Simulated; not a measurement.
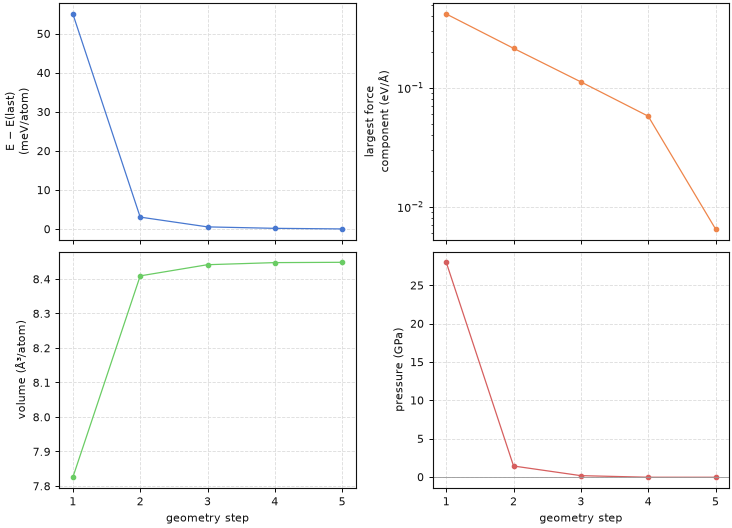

History of a geometry optimisation. B$_{5}$W$_{2}$ (R-3m, 7 atoms in the cell); DFT PBE, scalar-relativistic, plane waves, PAW; cutoff 420 eV, 9×9×9 k-mesh, Gaussian smearing of 0.1 eV. Atoms and cell relax. A closing SCF on a freshly chosen basis isn't drawn.

The optimisation met its thresholds at geometry 5, counting the start as the first. The energy fell by about 55 meV/atom from the first step to the last. The largest force component goes from about 0.42 eV/Å at the start to 7 × 10⁻³ eV/Å at the end. The volume grows from 7.83 to 8.45 Å³ per atom (+8.0 %), as the pressure goes from 28 GPa to about 0 GPa.

The PBE cell relaxation behind this (7 atoms in its input) took 26 s of wall time on 2 threads of Arm Neoverse V1, with a peak memory of 0.42 GiB. The host was shared, so the time is rough. The program was a development build.
